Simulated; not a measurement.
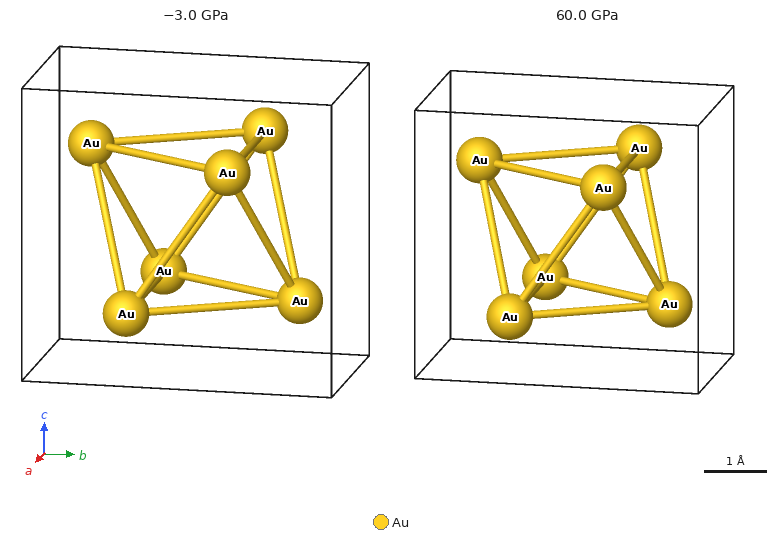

Crystalline Au (set up in Cmcm), relaxed (cell and atoms) at several target pressures. The picture shows the first and the last member. The picture is a ball-and-stick view of the conventional cell (2 times the calculation's cell), seen slightly off an axis. Lengths and directions refer to the drawn axes.

Computed with an electronic-structure code: DFT r2SCAN, scalar-relativistic, plane waves, PAW. Set-up: plane-wave cutoff 500 eV; k-point mesh 16 × 16 × 10 at −3.0 to 15.0, 18 × 18 × 10 at 30.0 and 60.0 GPa; occupations gaussian; smearing width 0.1 eV; no spin polarisation; cell and atoms relaxed; force threshold 0.008 eV/Å.

```csv
pressure (GPa),volume (Å³/atom),a (Å),b (Å),c (Å)
−3.0,17.968,2.854,5.145,4.894
0.0,17.591,2.840,5.101,4.857
3.0,17.261,2.824,5.071,4.821
8.0,?,?,?,?
15.0,16.251,2.779,4.960,4.715
30.0,15.366,2.749,4.850,4.611
60.0,14.194,2.688,4.706,4.488
```

**Estimate the missing row from the others, and compare with the calculation.**

Murnaghan's form V = V₀(1 + B′P/B₀)^(−1/B′), with V₀ = 17.591 Å³ from the row at zero pressure, fits the other rows with B₀ = 153 GPa and B′ = 5.18 (largest miss 0.009 Å³). At 8.0 GPa it gives 17.591 × (1 + 5.18 × 8.0/153)^(−1/5.18) = 16.796 Å³ per atom. The calculation gives 16.795 Å³/atom (a = 2.802 Å, b = 5.022 Å, c = 4.773 Å). The estimate is 0.001 Å³/atom too high. From the first member to the last: Au–Au 2.970 → 2.735 Å, Au–Au 2.942 → 2.710 Å, Au–Au 2.854 → 2.688 Å.

The whole series:

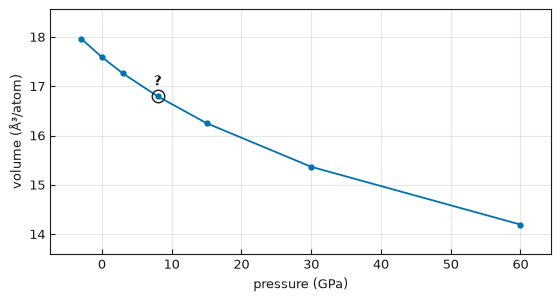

Whether another phase lies lower wasn't checked.

Run times: 7 of the runs behind this (inputs of 2 atoms) took 2.4 to 4 min of wall time each (median 2.9 min), on one thread of Arm Neoverse V2 or Intel Xeon at 2.7 GHz. For example: r2SCAN cell relaxation, 2.7 min. Launch command: `dft run input.yaml --threads 1 --pin off --max-ram 2560MiB --backend cpu --events-out ev --progress --plain --runs-dir out`. The hosts were shared with other jobs. The program was a development build.
